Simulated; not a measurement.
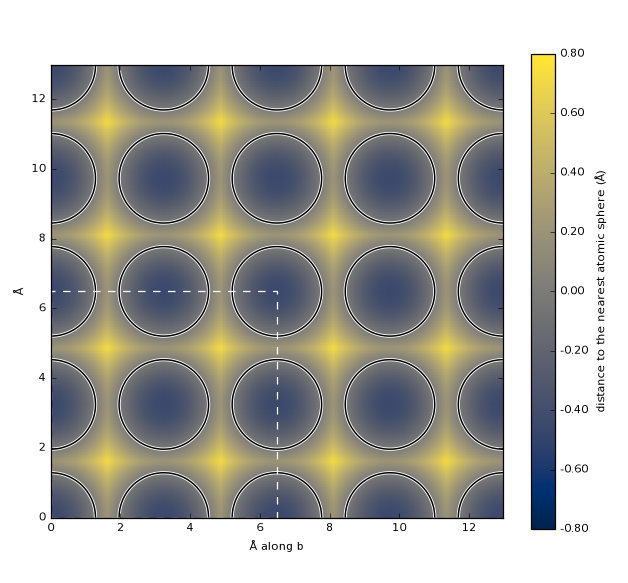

Map of the distance to the nearest atomic sphere in LaTe (Fm-3m), computed on the section x = 0.250 (parallel to b and c; the dashed line is one cell). The black line marks the spheres' surfaces; positive values are empty space; unlabelled circles belong to atoms above or below the section.

Hard-sphere model; covalent radii (Cordero): La 2.07 Å, Te 1.38 Å.

Source of the atomic positions: coordinates from a relaxation with DFT, PBE, PAW with the program's default frozen-core files, scalar-relativistic.

```cif
data_structure
_symmetry_space_group_name_H-M 'Fm-3m'
_symmetry_Int_Tables_number 225
_cell_length_a 6.4873
_cell_length_b 6.4873
_cell_length_c 6.4873
_cell_angle_alpha 90.000
_cell_angle_beta 90.000
_cell_angle_gamma 90.000
_cell_volume 273.02
loop_
_atom_site_label
_atom_site_type_symbol
_atom_site_symmetry_multiplicity
_atom_site_Wyckoff_symbol
_atom_site_fract_x
_atom_site_fract_y
_atom_site_fract_z
_atom_site_occupancy
La1 La 4 a 0.00000 0.00000 0.00000 1
Te1 Te 4 b 0.50000 0.00000 0.00000 1
```

Q: Where is the largest hole in this section, and how large is it?

A: At 0.250, 0.250, 0.250 (fractional), where the distance reaches 0.74 Å; it is enclosed by 4 La in a tetrahedral arrangement. It is the largest hole of the crystal.

Q: How much of the crystal lies outside the spheres?

A: About 30 % of the cell's volume, and 50 % of this section's area.

Q: What can pass through?

A: The largest sphere that fits anywhere has a diameter of 1.48 Å; the largest that can travel through the crystal, about 0.6 Å.

Run time: the run behind this (2 atoms in its input) needed 16 s on one thread of Arm Neoverse V1. The command was `dft run input.yaml --threads 1 --pin off --max-ram 2048MiB --backend cpu --events-out ev --progress --plain --runs-dir out`. The host was shared, so the time is rough. The program was a development build.
